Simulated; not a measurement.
# BiS2: geometry relaxation (part 1 of 2)

System: BiS2 (C2/m, 12 atoms in the cell).
Method: DFT PBEsol, scalar-relativistic, plane waves, PAW, no spin polarisation.

The structure derives from a Materials Project entry.

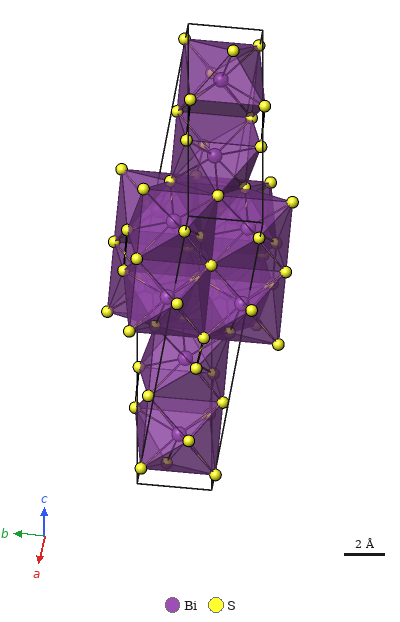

**Figure 1.** The starting structure (polyhedral view of the cell 2 times as large as that of the calculation, set on its symmetry axes, seen at an oblique angle; polyhedra are completed across the faces of the cell). An atom can appear more than once, as a periodic image.

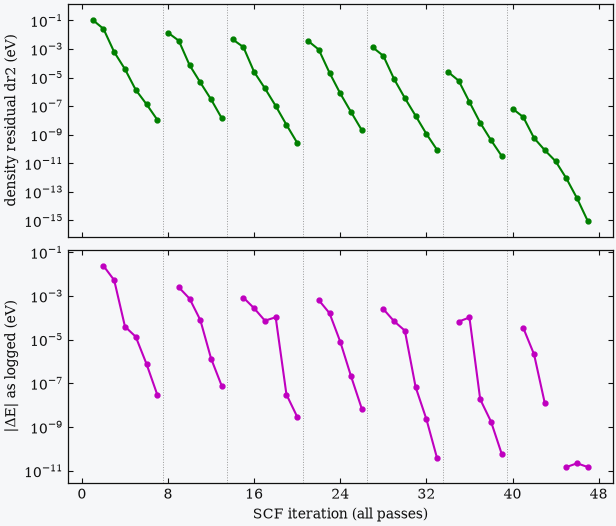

**Figure 2.** Convergence of the self-consistent field: density residual dr2 and size of the energy change against the SCF iteration. The dotted lines part the SCF passes of the relaxation: geometry steps, rejected trials and re-solves on a re-selected basis. The 7 passes take 6 to 8 iterations each, 47 in all.

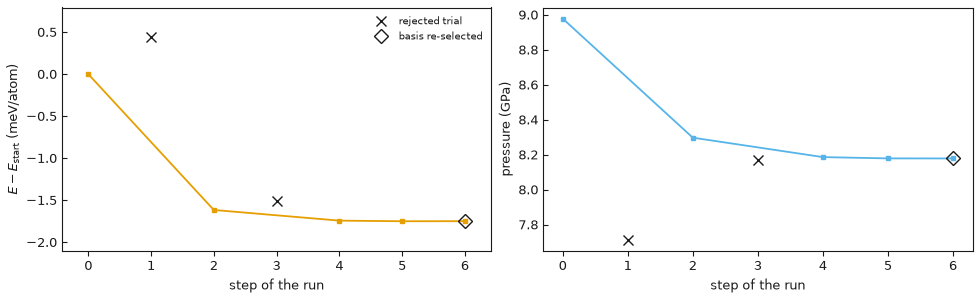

**Figure 3.** Progress of the relaxation, step by step (the first geometry is step 0 here and step 1 in the log).

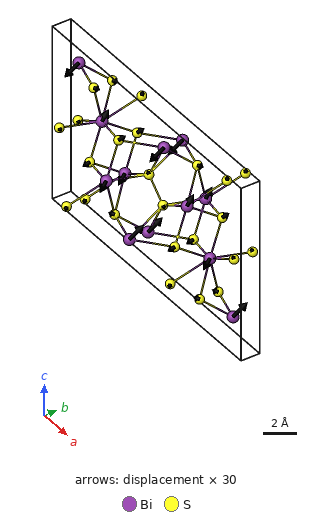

**Figure 4.** The starting structure with the displacements (without the part carried along by the change of the cell) as black arrows, magnified 30 times (ball-and-stick view of the cell 2 times as large as that of the calculation, set on its symmetry axes, seen slightly off an axis). The largest moves relative to the cell, 0.044 Å, are those of Bi2 and Bi3. Largest moves by element: Bi 0.044 Å, S 0.019 Å. The drawn cell changes at constant volume: a 15.345 → 15.397 Å (+0.3 %), b 3.839 → 3.838 Å (0.0 %), c 10.587 → 10.548 Å (−0.4 %). Among the contacts that change: Bi2–S9 3.134 → 3.090 Å, Bi1–S5 2.652 → 2.683 Å, Bi1–S6 2.985 → 2.955 Å, Bi2–S11 2.917 → 2.888 Å. The space group stays C2/m (No. 12). After 5 geometry steps the energy has fallen by 1.8 meV per atom. The largest force component goes from 0.21 to 0.0042 eV/Å. The pressure goes from 8.98 to 8.18 GPa. The line search rejected the trial steps at points 1, 3 (counted from 0) and went back. A last SCF at the same geometry on a re-selected plane-wave basis shifts the energy by +0.0 meV per atom. (Atoms are counted from 1 in the order of the input.)

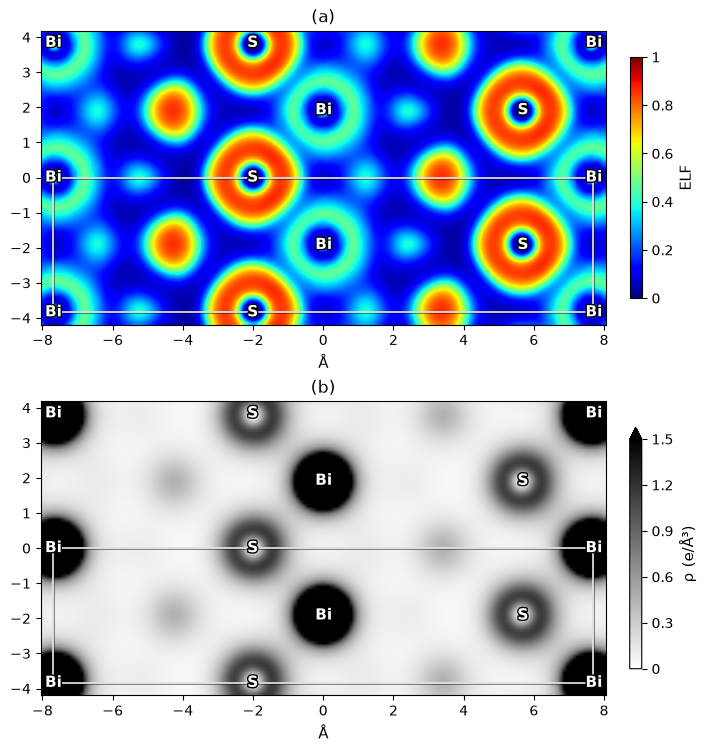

**Figure 5.** (a) electron localisation function; (b) valence charge density (pseudo) on the (001) plane of the conventional cell. The section cuts through Bi and S sites. Bi–S (2.78 Å): ρ at the midpoint is about 0.33 e/Å³; the ELF peaks at about 0.85 in the valence shell of S, 0.8 Å from its nucleus, and drops to about 0.30 between the two atoms. Away from the nuclei the density in this plane falls to 0.05 e/Å³ at its lowest. The strong features right at Bi lie inside the PAW spheres (semicore, d or f shells) and say nothing about bonding. In a PAW calculation such maps are meaningful between the atoms, not at the nuclei.

The input that produced these results follows, with the program's output.

**The input**
```yaml
crystal:
  lattice:
    - [7.6718483639, -1.9193353391, 0.1042766988]
    - [7.6718483639, 1.9193353391, 0.1042766988]
    - [-6.6792291404, 0.0, 8.2144490731]
  atoms:
    - { symbol: Bi, position: [0.7141164418, 0.7141164418, 0.628500774] }
    - { symbol: Bi, position: [0.5915523294, 0.5915523294, 0.8524224406] }
    - { symbol: Bi, position: [0.4084476706, 0.4084476706, 0.1475775594] }
    - { symbol: Bi, position: [0.2858835582, 0.2858835582, 0.371499226] }
    - { symbol: S, position: [0.6489935198, 0.6489935198, 0.3306326791] }
    - { symbol: S, position: [0.2193582979, 0.2193582979, 0.8490301447] }
    - { symbol: S, position: [0.0750703969, 0.0750703969, 0.0250473776] }
    - { symbol: S, position: [0.7806417021, 0.7806417021, 0.1509698553] }
    - { symbol: S, position: [0.962950307, 0.962950307, 0.5540249392] }
    - { symbol: S, position: [0.9249296031, 0.9249296031, 0.9749526224] }
    - { symbol: S, position: [0.3510064802, 0.3510064802, 0.6693673209] }
    - { symbol: S, position: [0.037049693, 0.037049693, 0.4459750608] }
basis:
  ecutwfc: 420
kpoints:
  mp_grid: { grid: [8, 8, 4] }
hamiltonian:
  xc: pbesol
scf:
  occupations: { method: gaussian, width: 0.02 }
output:
  forces: true
  stress: true
  eigenvalues: true
  write_density: true
  write_potential: true
  elf: true
  volumetric_format: npy
relax:
  adjacent_minimum: "off"
  f_tol: 0.01
  max_steps: 30
  cell: { stress_tol: 0.1, fix: [volume] }
```

Launched with:
```bash
dft run input.yaml --threads 8 --pin off --max-ram 22528MiB --backend cpu --events-out ev --progress --plain --runs-dir out
```

**Log**
```
basis.fft_grid_basis auto: the FFT boxes are laid along the combinations [[1, -1, 0], [0, 1, 0], [1, 0, 1]] of the cell's own vectors, 3.839, 7.909 and 8.595 Å long. The dense box has 27×54×60 points. Along the cell's own vectors, as sized, it would have 54×54×72, 2.40 times as many. Of the 4 symmetry operations that the crystal satisfies within crystal.symmetry.tolerance (time reversal apart; of a slab, those that keep its plane) the dense box along the cell's own vectors carries 4, and the one as laid loses 2 of those. basis.fft_grid_basis: typed keeps the cell's own vectors: state it where this run's energies or levels are differenced outside the engine with another run's, or held beside a run that keeps those vectors. Those combinations have planes normal to reciprocal vector 3, as the cell's own vectors have. Each planar average written beside output.write_density, output.write_potential has a row for each plane of the box: 60. The volumetric files lie along those combinations, not along the cell's own vectors: a cube or XSF file states them, and fields.json those of NumPy files.
Engine: dft, aarch64-unknown-linux-gnu
Pseudopotentials: kind: paw
Pseudopotential: Bi, paw, valence charge 15, recommended cutoff 420 eV (normal), Bi.paw
Pseudopotential: S, paw, valence charge 6, recommended cutoff 420 eV (normal), S.paw
Functional definition: PBEsol
  exchange = pbesol_x
  correlation = pbesol_c
Crystal: 12 atoms, lattice volume = 244.587 Å³
Basis set: ecut = 420 eV, 4781 PW (Γ), FFT grids on a1−a2, a2, a1+a3, exchange–correlation on 54×108×120 points (8 copies of the dense FFT grid, shifted against one another)
Bands: 66, of which v1, the nominal top of the filled ones, is band 54 counted from 1 (53 counted from 0)
Symmetry: 4 space group operations
Space group: C2/m (ITA 12), of the structure as read, at distance tolerance 6.3e-5 Å
k-points: 78 of 256
Non-local potential: Bi, projectors of the file, l = 0: 2, l = 1: 2, l = 2: 2, l = 3: 2
Non-local potential: S, projectors of the file, l = 0: 2, l = 1: 2, l = 2: 2
PAW form: soft (Blöchl's): semilocal exchange-correlation on the pseudo side does not see the compensation charge
PAW frozen core: Bi, regenerated for the run's functional, and the local potential with it (the file was generated under x = pbe(κ = 0.804, μ = 0.2195149727645171), c = pbe(β = 0.06672455060314922))
PAW frozen core: S, regenerated for the run's functional, and the local potential with it (the file was generated under x = pbe(κ = 0.804, μ = 0.2195149727645171), c = pbe(β = 0.06672455060314922))
PAW one-centre angular grid: Bi, 590 points (default); XC on 64 Gauss nodes
PAW one-centre angular grid: S, 110 points (default); XC on 64 Gauss nodes
Initial density: superposition of atomic densities (neutral atoms: chi_scale 0, normalization atom), corrected by the library's trained network
Initial wavefunctions: pseudopotential atomic-orbital guess
Functional: x = pbesol(κ = 0.804, μ = 0.12345679012345678), c = pbesol(β = 0.046)
SCF iter   1: F=—  HF=-56050.301120 eV  |F-HF|=—  |Δ(HF+E_count)|=         —  Δρ=5.29e-3  dr2=1.07e-1  ethr=1.77e-3  ⟨swp⟩=6.2  Hψ=20740  notcnv=0  defer=16
preconditioner: auto → Resta (q_TF=auto, 2.381 Å⁻¹)  ε∞=3.6  [insulator: Δε(μ)=0.803 eV  Ē_g=15.424 eV  σ=0.020 eV  W_gap=1.00  n_scr=54 (ndim 8)  ℏωp=24.7 eV  f_vac=0.000  D(μ)=0.00/eV (n_scr^D=0)  ε∞_Penn≈3.6]
SCF iter   2: F=—  HF=-56050.277288 eV  |F-HF|=—  |Δ(HF+E_count)|=   2.38e-2  Δρ=2.72e-3  dr2=2.57e-2  ethr=9.90e-5  ⟨swp⟩=2.0  Hψ=6436  notcnv=0  defer=437
SCF iter   3: F=—  HF=-56050.272077 eV  |F-HF|=—  |Δ(HF+E_count)|=   5.21e-3  Δρ=4.38e-4  dr2=6.04e-4  ethr=2.38e-5  ⟨swp⟩=2.0  Hψ=7005  notcnv=0  defer=450
SCF iter   4: F=—  HF=-56050.272038 eV  |F-HF|=—  |Δ(HF+E_count)|=   3.93e-5  Δρ=1.29e-4  dr2=3.85e-5  ethr=5.59e-7  ⟨swp⟩=2.8  Hψ=9015  notcnv=0  defer=450
SCF iter   5: F=—  HF=-56050.272024 eV  |F-HF|=—  |Δ(HF+E_count)|=   1.35e-5  Δρ=2.34e-5  dr2=1.37e-6  ethr=3.57e-8  ⟨swp⟩=2.0  Hψ=7310  notcnv=0  defer=450
SCF iter   6: F=—  HF=-56050.272025 eV  |F-HF|=—  |Δ(HF+E_count)|=   7.70e-7  Δρ=5.47e-6  dr2=1.36e-7  ethr=9.26e-11  ⟨swp⟩=15.3  Hψ=44835  notcnv=0
SCF iter   7: F=-56050.272025 eV  HF=-56050.272025 eV  |F-HF|=4.76e-9  |Δ(HF+E_count)|=   3.01e-8  Δρ=1.55e-6  dr2=1.11e-8  ethr=9.26e-11  ⟨swp⟩=9.0  Hψ=33676  notcnv=0
SCF 1 converged in 7 iterations: F = -56050.272025 eV  dr2 = 1.11e-8
  greatest PAW one-centre occupation: 0.990 electrons in one spin orbital (limit 2), on the Bi atom at site 2 (counted from 0), in its partial waves of l = 2
relax step   1: F+E_penalty+E_count = -56050.27202504 eV  Δ(F+E_penalty+E_count) = +0.000e0 eV  max|allowed force component| = 2.050e-1 eV/Å  Δτ_max = 0.0000 Å  P = +8.978 GPa  Ω = 244.587 Å³  fix = [volume]  reactions: volume +8.978 GPa  (7 SCF iters, dr2 threshold 1.00e-7 eV, accepted)
Basis set: ecut = 420 eV, 4799 PW (Γ), FFT grids on a1−a2, a2, a1+a3, exchange–correlation on 54×108×120 points (8 copies of the dense FFT grid, shifted against one another)
Initial density: handed on by an earlier stage of this run
Initial wavefunctions: those handed on with the density
iter 1 solved again at ethr=1.27e-5 eV; its pass at ethr=3.10e-3 eV (dr2=1.37e-2 eV) is discarded
SCF iter   1: F=—  HF=-56050.270024 eV  |F-HF|=—  |Δ(HF+E_count)|=         —  Δρ=2.52e-3  dr2=1.36e-2  ethr=1.27e-5  ⟨swp⟩=3.7  Hψ=25258  notcnv=0
preconditioner: auto → Resta (q_TF=auto, 2.381 Å⁻¹)  ε∞=3.6  [insulator: Δε(μ)=0.733 eV  Ē_g=15.351 eV  σ=0.020 eV  W_gap=1.00  n_scr=54 (ndim 8)  ℏωp=24.7 eV  f_vac=0.000  D(μ)=0.00/eV (n_scr^D=0)  ε∞_Penn≈3.6]
SCF iter   2: F=—  HF=-56050.267550 eV  |F-HF|=—  |Δ(HF+E_count)|=   2.47e-3  Δρ=1.35e-3  dr2=3.77e-3  ethr=1.26e-5  ⟨swp⟩=1.0  Hψ=5148  notcnv=0
SCF iter   3: F=—  HF=-56050.266801 eV  |F-HF|=—  |Δ(HF+E_count)|=   7.49e-4  Δρ=1.70e-4  dr2=7.37e-5  ethr=3.49e-6  ⟨swp⟩=2.9  Hψ=8531  notcnv=0
SCF iter   4: F=—  HF=-56050.266723 eV  |F-HF|=—  |Δ(HF+E_count)|=   7.83e-5  Δρ=4.30e-5  dr2=4.50e-6  ethr=6.82e-8  ⟨swp⟩=3.0  Hψ=9647  notcnv=0
iter 5 did not close the SCF: its close was put off for the readings that it lacked (scf_convergence_deferred on its scf_iter line)
SCF iter   5: F=-56050.266724 eV  HF=-56050.266724 eV  |F-HF|=3.15e-8  |Δ(HF+E_count)|=   1.35e-6  Δρ=8.87e-6  dr2=2.93e-7  ethr=4.17e-9  ⟨swp⟩=2.3  Hψ=7675  notcnv=0
SCF iter   6: F=-56050.266724 eV  HF=-56050.266724 eV  |F-HF|=3.94e-9  |Δ(HF+E_count)|=   7.35e-8  Δρ=2.06e-6  dr2=1.38e-8  ethr=2.71e-10  ⟨swp⟩=8.7  Hψ=38561  notcnv=0
the search or the solves at the SCF's close seem to have found levels that the self-consistency loop had missed (the run counts 1). By its estimate they hold under 1e-12 electrons; where the run keeps them, the occupations were computed again with them
SCF 2 converged in 6 iterations: F = -56050.266724 eV  dr2 = 1.38e-8
relax step   2: F+E_penalty+E_count = -56050.26672416 eV  Δ(F+E_penalty+E_count) = +5.301e-3 eV  max|allowed force component| = 2.795e-1 eV/Å  Δτ_max = 0.0574 Å  P = +7.714 GPa  Ω = 244.587 Å³  fix = [volume]  (6 SCF iters, dr2 threshold 1.20e-6 eV, rejected (line search))
iter 1 solved again at ethr=4.33e-6 eV; its pass at ethr=3.10e-3 eV (dr2=4.68e-3 eV) is discarded
SCF iter   1: F=—  HF=-56050.292560 eV  |F-HF|=—  |Δ(HF+E_count)|=         —  Δρ=1.49e-3  dr2=4.68e-3  ethr=4.33e-6  ⟨swp⟩=3.2  Hψ=23703  notcnv=0
preconditioner: auto → Resta (q_TF=auto, 2.381 Å⁻¹)  ε∞=3.6  [insulator: Δε(μ)=0.823 eV  Ē_g=15.393 eV  σ=0.020 eV  W_gap=1.00  n_scr=54 (ndim 8)  ℏωp=24.7 eV  f_vac=0.000  D(μ)=0.00/eV (n_scr^D=0)  ε∞_Penn≈3.6]
SCF iter   2: F=—  HF=-56050.291726 eV  |F-HF|=—  |Δ(HF+E_count)|=   8.34e-4  Δρ=7.95e-4  dr2=1.35e-3  ethr=4.33e-6  ⟨swp⟩=1.0  Hψ=5148  notcnv=0
SCF iter   3: F=—  HF=-56050.291455 eV  |F-HF|=—  |Δ(HF+E_count)|=   2.71e-4  Δρ=9.88e-5  dr2=2.44e-5  ethr=1.25e-6  ⟨swp⟩=2.9  Hψ=8989  notcnv=0
SCF iter   4: F=—  HF=-56050.291528 eV  |F-HF|=—  |Δ(HF+E_count)|=   7.34e-5  Δρ=2.73e-5  dr2=1.75e-6  ethr=2.26e-8  ⟨swp⟩=2.6  Hψ=9425  notcnv=0
SCF iter   5: F=—  HF=-56050.291423 eV  |F-HF|=—  |Δ(HF+E_count)|=   1.05e-4  Δρ=5.30e-6  dr2=1.03e-7  ethr=1.62e-9  ⟨swp⟩=2.3  Hψ=7826  notcnv=0
SCF iter   6: F=—  HF=-56050.291423 eV  |F-HF|=—  |Δ(HF+E_count)|=   3.06e-8  Δρ=1.27e-6  dr2=4.93e-9  ethr=9.58e-11  ⟨swp⟩=2.6  Hψ=8640  notcnv=0
SCF iter   7: F=-56050.291423 eV  HF=-56050.291423 eV  |F-HF|=1.46e-11  |Δ(HF+E_count)|=   2.92e-9  Δρ=2.71e-7  dr2=2.69e-10  ethr=1.00e-12  ⟨swp⟩=9.3  Hψ=31334  notcnv=0
SCF 3 converged in 7 iterations: F = -56050.291423 eV  dr2 = 2.69e-10
relax step   3: F+E_penalty+E_count = -56050.29142324 eV  Δ(F+E_penalty+E_count) = -1.940e-2 eV  max|allowed force component| = 6.145e-2 eV/Å  Δτ_max = 0.0275 Å  P = +8.297 GPa  Ω = 244.587 Å³  energy of the carried Pulay correction = -6.736e-18 eV  fix = [volume]  reactions: volume +8.297 GPa  (7 SCF iters, accepted)
Basis set: ecut = 420 eV, 4787 PW (Γ), FFT grids on a1−a2, a2, a1+a3, exchange–correlation on 54×108×120 points (8 copies of the dense FFT grid, shifted against one another)
iter 1 solved again at ethr=3.44e-6 eV; its pass at ethr=3.10e-3 eV (dr2=3.72e-3 eV) is discarded
SCF iter   1: F=—  HF=-56050.290975 eV  |F-HF|=—  |Δ(HF+E_count)|=         —  Δρ=1.33e-3  dr2=3.68e-3  ethr=3.44e-6  ⟨swp⟩=3.6  Hψ=24479  notcnv=0
preconditioner: auto → Resta (q_TF=auto, 2.381 Å⁻¹)  ε∞=3.6  [insulator: Δε(μ)=0.890 eV  Ē_g=15.380 eV  σ=0.020 eV  W_gap=1.00  n_scr=54 (ndim 8)  ℏωp=24.7 eV  f_vac=0.000  D(μ)=0.00/eV (n_scr^D=0)  ε∞_Penn≈3.6]
SCF iter   2: F=—  HF=-56050.290332 eV  |F-HF|=—  |Δ(HF+E_count)|=   6.43e-4  Δρ=6.84e-4  dr2=9.05e-4  ethr=3.41e-6  ⟨swp⟩=1.5  Hψ=6891  notcnv=0
SCF iter   3: F=—  HF=-56050.290170 eV  |F-HF|=—  |Δ(HF+E_count)|=   1.62e-4  Δρ=9.68e-5  dr2=2.16e-5  ethr=8.38e-7  ⟨swp⟩=2.5  Hψ=7423  notcnv=0
SCF iter   4: F=—  HF=-56050.290162 eV  |F-HF|=—  |Δ(HF+E_count)|=   7.98e-6  Δρ=1.88e-5  dr2=7.66e-7  ethr=2.00e-8  ⟨swp⟩=2.6  Hψ=8165  notcnv=0
iter 5 did not close the SCF: its close was put off for the readings that it lacked (scf_convergence_deferred on its scf_iter line)
SCF iter   5: F=-56050.290162 eV  HF=-56050.290162 eV  |F-HF|=7.14e-9  |Δ(HF+E_count)|=   2.10e-7  Δρ=3.37e-6  dr2=3.86e-8  ethr=7.10e-10  ⟨swp⟩=2.4  Hψ=9103  notcnv=0
SCF iter   6: F=-56050.290162 eV  HF=-56050.290162 eV  |F-HF|=8.73e-11  |Δ(HF+E_count)|=   6.85e-9  Δρ=8.44e-7  dr2=2.07e-9  ethr=3.58e-11  ⟨swp⟩=8.4  Hψ=37223  notcnv=0
SCF 4 converged in 6 iterations: F = -56050.290162 eV  dr2 = 2.07e-9
relax step   4: F+E_penalty+E_count = -56050.29016203 eV  Δ(F+E_penalty+E_count) = +1.261e-3 eV  max|allowed force component| = 6.321e-2 eV/Å  Δτ_max = 0.0324 Å  P = +8.169 GPa  Ω = 244.587 Å³  energy of the carried Pulay correction = -6.736e-18 eV  fix = [volume]  (6 SCF iters, dr2 threshold 2.36e-7 eV, rejected (line search))
Basis set: ecut = 420 eV, 4797 PW (Γ), FFT grids on a1−a2, a2, a1+a3, exchange–correlation on 54×108×120 points (8 copies of the dense FFT grid, shifted against one another)
iter 1 solved again at ethr=1.17e-6 eV; its pass at ethr=3.10e-3 eV (dr2=1.26e-3 eV) is discarded
SCF iter   1: F=—  HF=-56050.293289 eV  |F-HF|=—  |Δ(HF+E_count)|=         —  Δρ=7.19e-4  dr2=1.32e-3  ethr=1.17e-6  ⟨swp⟩=3.8  Hψ=24028  notcnv=0  defer=1
preconditioner: auto → Resta (q_TF=auto, 2.381 Å⁻¹)  ε∞=3.6  [insulator: Δε(μ)=0.849 eV  Ē_g=15.383 eV  σ=0.020 eV  W_gap=1.00  n_scr=54 (ndim 8)  ℏωp=24.7 eV  f_vac=0.000  D(μ)=0.00/eV (n_scr^D=0)  ε∞_Penn≈3.6]
SCF iter   2: F=—  HF=-56050.293040 eV  |F-HF|=—  |Δ(HF+E_count)|=   2.49e-4  Δρ=3.68e-4  dr2=3.29e-4  ethr=1.17e-6  ⟨swp⟩=2.0  Hψ=8431  notcnv=0
SCF iter   3: F=—  HF=-56050.292971 eV  |F-HF|=—  |Δ(HF+E_count)|=   6.90e-5  Δρ=5.51e-5  dr2=7.82e-6  ethr=3.05e-7  ⟨swp⟩=2.3  Hψ=6909  notcnv=0
SCF iter   4: F=—  HF=-56050.292945 eV  |F-HF|=—  |Δ(HF+E_count)|=   2.57e-5  Δρ=1.25e-5  dr2=3.64e-7  ethr=7.24e-9  ⟨swp⟩=2.5  Hψ=8376  notcnv=0
SCF iter   5: F=—  HF=-56050.292945 eV  |F-HF|=—  |Δ(HF+E_count)|=   6.71e-8  Δρ=2.39e-6  dr2=2.08e-8  ethr=3.37e-10  ⟨swp⟩=2.4  Hψ=8986  notcnv=0
SCF iter   6: F=—  HF=-56050.292945 eV  |F-HF|=—  |Δ(HF+E_count)|=   2.29e-9  Δρ=6.09e-7  dr2=1.14e-9  ethr=1.92e-11  ⟨swp⟩=2.0  Hψ=9360  notcnv=0
SCF iter   7: F=-56050.292945 eV  HF=-56050.292945 eV  |F-HF|=7.28e-12  |Δ(HF+E_count)|=  3.64e-11  Δρ=1.57e-7  dr2=8.48e-11  ethr=1.00e-12  ⟨swp⟩=9.8  Hψ=32272  notcnv=0
SCF 5 converged in 7 iterations: F = -56050.292945 eV  dr2 = 8.48e-11
relax step   5: F+E_penalty+E_count = -56050.29294483 eV  Δ(F+E_penalty+E_count) = -1.522e-3 eV  max|allowed force component| = 1.519e-2 eV/Å  Δτ_max = 0.0158 Å  P = +8.186 GPa  Ω = 244.587 Å³  energy of the carried Pulay correction = -6.736e-18 eV  fix = [volume]  reactions: volume +8.186 GPa  (7 SCF iters, accepted)
Basis set: ecut = 420 eV, 4795 PW (Γ), FFT grids on a1−a2, a2, a1+a3, exchange–correlation on 54×108×120 points (8 copies of the dense FFT grid, shifted against one another)
iter 1 solved again at ethr=2.33e-8 eV; its pass at ethr=3.10e-3 eV (dr2=2.52e-5 eV) is discarded
```

The PBEsol fixed-volume relaxation behind this (12 atoms in its input) took 1.7 min (wall time) on 8 threads of Arm Neoverse V1, with a peak memory of 1.6 GiB. The host was shared with other jobs. The program was a development build.
